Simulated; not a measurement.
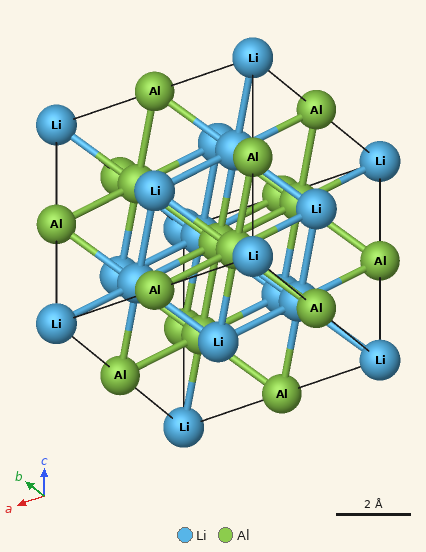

The starting point is a symmetric starting cell of LiAl. Style: ball-and-stick. Shown: the conventional cell (4 times the calculation's cell), from a free direction. Lengths and directions refer to the drawn axes.

These are results of an electronic-structure code, DFT PBE, scalar-relativistic, plane waves, PAW, not measurements. Set-up: plane-wave cutoff 420 eV; k-point mesh 12 × 12 × 12; occupations gaussian; smearing width 0.1 eV; no spin polarisation.

The variant: All lengths are scaled by +3.2 % (volume +10.0 %), the atoms keeping their fractional coordinates. No relaxation follows. The starting cell wasn't computed here and needn't be at equilibrium, so pressure and forces aren't due to the change alone.

**What is the effect?**

The pressure is −3.3 GPa (not all of it need come from the change, since the unchanged cell can be under pressure at this level too). All forces vanish by symmetry. Among the bonded contacts that change: Al–Li 2.740 → 2.828 Å, Al–Al 2.740 → 2.828 Å, Li–Li 2.740 → 2.828 Å. The space group stays Fd-3m (No. 227).

The changed structure in the same view:

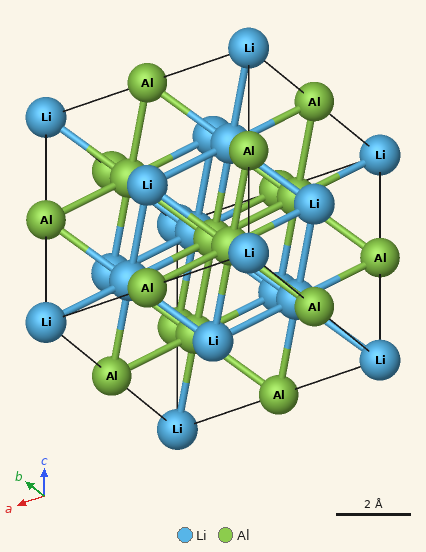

The PBE single point behind this (4 atoms in its input) took 8.1 s of wall time on one thread (processor not recorded). Launch command: `dft run input.yaml --threads 1 --pin off --max-ram 1331MiB --backend cpu --events-out ev --progress --plain --runs-dir out`. The program was a development build.
